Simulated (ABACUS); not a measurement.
## Run report: BaTiO3, band-structure run (part 1 of 2)

BaTiO3 (5 atoms in the cell), computed with Kohn-Sham DFT of a periodic cell, PBEsol, PseudoDojo NC SR 0.5 PBE standard, no spin polarisation (ABACUS 3.10.1).

The structure derives from an entry of the Crystallography Open Database. It belongs to a series of runs on one base structure; here: bands on the converged density.

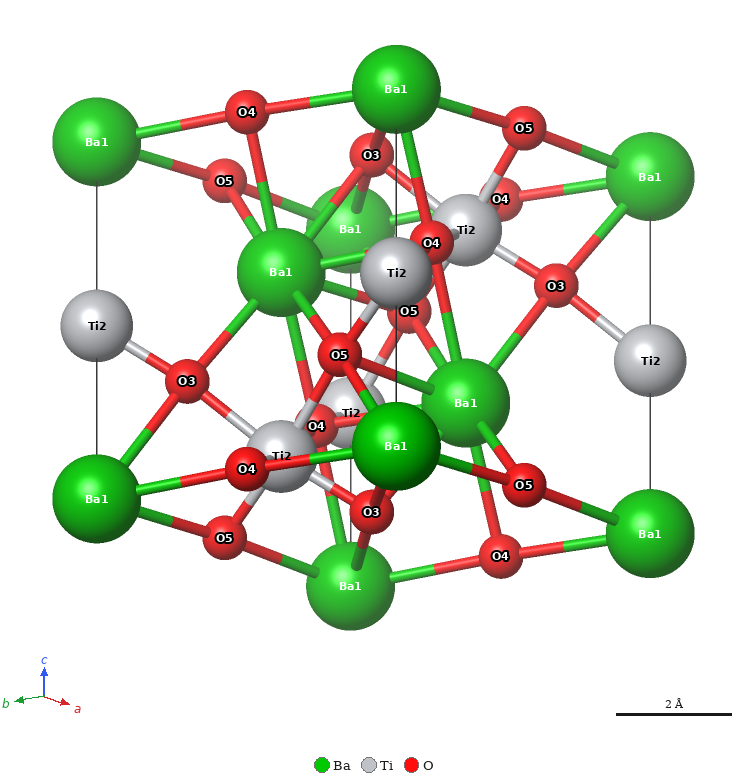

Fig. 1: The input geometry (ball-and-stick view of the cell 3 times as large as that of the calculation, set on its symmetry axes, seen at an oblique angle; atoms are numbered from 1 in the order of the input). An atom can appear more than once, as a periodic image.

## Input
```
INPUT_PARAMETERS
suffix              BaTiO3
calculation         nscf
basis_type          pw
pseudo_dir          ./
symmetry            -1
dft_functional      pbesol
ecutwfc             84.0
pseudo_rcut         7
nspin               1
nbands              30
ks_solver           dav
smearing_method     fd
smearing_sigma      0.00367493
scf_thr             1e-08
scf_nmax            100
mixing_type         broyden
mixing_beta         0.7
init_chg            file
pw_diag_thr         1e-07
out_band            1
kpar                4
```

## File STRU
```
ATOMIC_SPECIES
Ba 137.3270 Ba.upf
Ti 47.8670 Ti.upf
O 15.9990 O.upf

LATTICE_CONSTANT
1.8897261246

LATTICE_VECTORS
2.8273666084 1.6323808724 2.3183934932
-2.8273666084 1.6323808724 2.3183934932
0.0000000000 -3.2647617449 2.3183934932

ATOMIC_POSITIONS
Direct

Ba
0.0
1
0.0000000000 0.0000000000 0.0000000000 1 1 1

Ti
0.0
1
0.4845000000 0.4845000000 0.4845000000 1 1 1

O
0.0
3
0.5086000000 0.0175000000 0.5086000000 1 1 1
0.0175000000 0.5086000000 0.5086000000 1 1 1
0.5086000000 0.5086000000 0.0175000000 1 1 1
```

## File KPT
```
K_POINTS
13
Line
0.00000000 0.00000000 0.00000000 6 // G
0.50000000 0.00000000 0.00000000 6 // L
0.50000000 0.49717121 -0.49717121 1 // B1
0.50282879 0.50000000 0.49717121 6 // B
0.50000000 0.50000000 0.50000000 6 // Z
0.00000000 0.00000000 0.00000000 6 // G
0.49858561 0.00000000 -0.49858561 1 // X
0.50141439 0.49858561 0.00000000 6 // Q
0.50000000 0.50000000 0.00000000 6 // F
0.50141439 0.50141439 0.49717121 6 // P1
0.50000000 0.50000000 0.50000000 1 // Z
0.50000000 0.00000000 0.00000000 6 // L
0.50282879 0.49858561 0.49858561 1 // P
```

Machine: 4 threads of Intel Xeon @ 2.90GHz (Ice Lake), 32 GiB of memory available, shared host.

Command:
```bash
OMP_NUM_THREADS=1 mpirun -np 4 abacus > log
```

## What the program printed
```
ABACUS v3.10.1

               Atomic-orbital Based Ab-initio Computation at UStc

 ------------------------------------------------------------------------------------

 READING GENERAL INFORMATION
                           global_out_dir = OUT.BaTiO3/
                           global_in_card = INPUT
                               pseudo_dir = ./
                              orbital_dir =
                                    DSIZE = 4
                                    GSIZE = 1

 READING UNITCELL INFORMATION
                                    ntype = 3
                  lattice constant (Bohr) = 1.88973
              lattice constant (Angstrom) = 1

 READING ATOM TYPE 1
                               atom label = Ba
                      L=0, number of zeta = 1
                      L=1, number of zeta = 1
                      L=2, number of zeta = 1
             number of atom for this type = 1

 READING ATOM TYPE 2
                               atom label = Ti
                      L=0, number of zeta = 1
                      L=1, number of zeta = 1
                      L=2, number of zeta = 1
             number of atom for this type = 1

 READING ATOM TYPE 3
                               atom label = O
                      L=0, number of zeta = 1
                      L=1, number of zeta = 1
                      L=2, number of zeta = 1
             number of atom for this type = 3

                        TOTAL ATOM NUMBER = 5
DIRECT COORDINATES
    atom                   x                   y                   z     mag                  vx                  vy                  vz
taud_Ba1            0.0000000000        0.0000000000        0.0000000000  0.0000        0.0000000000        0.0000000000        0.0000000000
taud_Ti1            0.4845000000        0.4845000000        0.4845000000  0.0000        0.0000000000        0.0000000000        0.0000000000
taud_O1            0.5086000000        0.0175000000        0.5086000000  0.0000        0.0000000000        0.0000000000        0.0000000000
taud_O2            0.0175000000        0.5086000000        0.5086000000  0.0000        0.0000000000        0.0000000000        0.0000000000
taud_O3            0.5086000000        0.5086000000        0.0175000000  0.0000        0.0000000000        0.0000000000        0.0000000000

                          Volume (Bohr^3) = 433.25
                             Volume (A^3) = 64.201

 Lattice vectors: (Cartesian coordinate: in unit of a_0)
             +2.82737            +1.63238            +2.31839
             -2.82737            +1.63238            +2.31839
                   +0            -3.26476            +2.31839
 Reciprocal vectors: (Cartesian coordinate: in unit of 2 pi/a_0)
            +0.176843             +0.1021           +0.143778
            -0.176843             +0.1021           +0.143778
                   +0           -0.204201           +0.143778
 The esolver type has been set to : ksdft_pw

                PAO radial cut off (Bohr) = 7

 Read in pseudopotential file is Ba.upf
                     pseudopotential type = NC
          exchange-correlation functional = PBE
                 nonlocal core correction = 1
                        valence electrons = 10
                                     lmax = 3
                           number of zeta = 3
                     number of projectors = 8
                           L of projector = 0
                           L of projector = 0
                           L of projector = 1
                           L of projector = 1
                           L of projector = 2
                           L of projector = 2
                           L of projector = 3
                           L of projector = 3
 XC functional updated to : pbesol
          exchange-correlation functional = PBESOL
                PAO radial cut off (Bohr) = 7

 Read in pseudopotential file is Ti.upf
                     pseudopotential type = NC
          exchange-correlation functional = PBE
                 nonlocal core correction = 1
                        valence electrons = 12
                                     lmax = 2
                           number of zeta = 4
                     number of projectors = 6
                           L of projector = 0
                           L of projector = 0
                           L of projector = 1
                           L of projector = 1
                           L of projector = 2
                           L of projector = 2
 XC functional updated to : pbesol
          exchange-correlation functional = PBESOL
                PAO radial cut off (Bohr) = 7

 Read in pseudopotential file is O.upf
                     pseudopotential type = NC
          exchange-correlation functional = PBE
                 nonlocal core correction = 1
                        valence electrons = 6
                                     lmax = 2
                           number of zeta = 2
                     number of projectors = 5
                           L of projector = 0
                           L of projector = 0
                           L of projector = 1
                           L of projector = 1
                           L of projector = 2
 XC functional updated to : pbesol
          exchange-correlation functional = PBESOL
     initial pseudo atomic orbital number = 27

 SETUP THE ELECTRONS NUMBER
            electron number of element Ba = 10
      total electron number of element Ba = 10
            electron number of element Ti = 12
      total electron number of element Ti = 12
             electron number of element O = 6
       total electron number of element O = 18
            AUTOSET number of electrons:  = 40
                           occupied bands = 20
                                   NBANDS = 30
                                   NLOCAL = 45

%%%%%%%%%%%%%%%%%%%%%%%%%%%%%%%%%%%%%%%%%%%%%%%%%%%%%%%%%%%%%%%%%%%%%%%%%%%%%%%%%%%%%%%%%%%%%%%%%%%%%%%%%%
 Warning: the number of valence electrons in pseudopotential > 2 for Ba: [Xe] 6s2
 Warning: the number of valence electrons in pseudopotential > 4 for Ti: [Ar] 3d2 4s2
 Pseudopotentials with additional electrons can yield (more) accurate outcomes, but may be less efficient.
 If you're confident that your chosen pseudopotential is appropriate, you can safely ignore this warning.
%%%%%%%%%%%%%%%%%%%%%%%%%%%%%%%%%%%%%%%%%%%%%%%%%%%%%%%%%%%%%%%%%%%%%%%%%%%%%%%%%%%%%%%%%%%%%%%%%%%%%%%%%%

 SETUP THE PLANE WAVE BASIS
 energy cutoff for charge/potential (unit:Ry) = 336
            fft grid for charge/potential = [ 45, 45, 45 ]
                        fft grid division = [ 1, 1, 1 ]
        big fft grid for charge/potential = [ 45, 45, 45 ]
                                     nbxx = 91125
                                     nrxx = 91125

 SETUP PLANE WAVES FOR CHARGE/POTENTIAL
                    number of plane waves = 45067
                         number of sticks = 1533

 PARALLEL PW FOR CHARGE/POTENTIAL
     PROC   COLUMNS(POT)             PW
        1           1533          45067
 --------------- sum -------------------
        1           1533          45067
                            number of |g| = 3004
                                  max |g| = 30.3928
                                  min |g| = 0

----------- Double Check Mixing Parameters Begin ------------
mixing_type: broyden
mixing_beta: 0.7
mixing_gg0: 1
mixing_gg0_min: 0.1
mixing_ndim: 8
----------- Double Check Mixing Parameters End ------------

 SETUP K-POINTS
                                    nspin = 1
                                   nkstot = 58
K-POINTS DIRECT COORDINATES
 KPOINTS    DIRECT_X    DIRECT_Y    DIRECT_Z  WEIGHT
       1  0.00000000  0.00000000  0.00000000  1.0000
       2  0.08333333  0.00000000  0.00000000  1.0000
       3  0.16666667  0.00000000  0.00000000  1.0000
       4  0.25000000  0.00000000  0.00000000  1.0000
       5  0.33333333  0.00000000  0.00000000  1.0000
       6  0.41666667  0.00000000  0.00000000  1.0000
       7  0.50000000  0.00000000  0.00000000  1.0000
       8  0.50000000  0.08286187 -0.08286187  1.0000
       9  0.50000000  0.16572374 -0.16572374  1.0000
      10  0.50000000  0.24858560 -0.24858560  1.0000
      11  0.50000000  0.33144747 -0.33144747  1.0000
      12  0.50000000  0.41430934 -0.41430934  1.0000
      13  0.50000000  0.49717121 -0.49717121  1.0000
      14  0.50282879  0.50000000  0.49717121  1.0000
      15  0.50235732  0.50000000  0.49764267  1.0000
      16  0.50188586  0.50000000  0.49811414  1.0000
      17  0.50141440  0.50000000  0.49858560  1.0000
      18  0.50094293  0.50000000  0.49905707  1.0000
      19  0.50047146  0.50000000  0.49952853  1.0000
      20  0.50000000  0.50000000  0.50000000  1.0000
      21  0.41666667  0.41666667  0.41666667  1.0000
      22  0.33333333  0.33333333  0.33333333  1.0000
      23  0.25000000  0.25000000  0.25000000  1.0000
      24  0.16666667  0.16666667  0.16666667  1.0000
      25  0.08333333  0.08333333  0.08333333  1.0000
      26  0.00000000  0.00000000  0.00000000  1.0000
      27  0.08309760  0.00000000 -0.08309760  1.0000
      28  0.16619520  0.00000000 -0.16619520  1.0000
      29  0.24929281  0.00000000 -0.24929281  1.0000
      30  0.33239041  0.00000000 -0.33239041  1.0000
[... 28 further k points ...]

           k-point number in this process = 15
       minimum distributed K point number = 14

[... K-POINTS CARTESIAN COORDINATES: 15 rows ...]

[... K-POINTS DIRECT COORDINATES: 15 rows ...]

 SETUP PLANE WAVES FOR WAVE FUNCTIONS
     energy cutoff for wavefunc (unit:Ry) = 84
              fft grid for wave functions = [ 45, 45, 45 ]
                    number of plane waves = 7087
                         number of sticks = 437

 PARALLEL PW FOR WAVE FUNCTIONS
     PROC   COLUMNS(POT)             PW
        1            437           7087
 --------------- sum -------------------
        1            437           7087

 SETUP NONLOCAL PSEUDOPOTENTIALS IN PLANE WAVE BASIS
 Ba non-local projectors:
 projector 1 L=0
 projector 2 L=0
 projector 3 L=1
 projector 4 L=1
 projector 5 L=2
 projector 6 L=2
 projector 7 L=3
 projector 8 L=3
 Ti non-local projectors:
 projector 1 L=0
 projector 2 L=0
 projector 3 L=1
 projector 4 L=1
 projector 5 L=2
 projector 6 L=2
 O non-local projectors:
 projector 1 L=0
 projector 2 L=0
 projector 3 L=1
 projector 4 L=1
 projector 5 L=2
      TOTAL NUMBER OF NONLOCAL PROJECTORS = 89

 Init Non-Local PseudoPotential table :
 Init Non-Local-Pseudopotential done.

                                     npwx = 5662

 Make real space PAO into reciprocal space.
       max mesh points in Pseudopotential = 701
     dq(describe PAO in reciprocal space) = 0.01
                                    max q = 1104
```
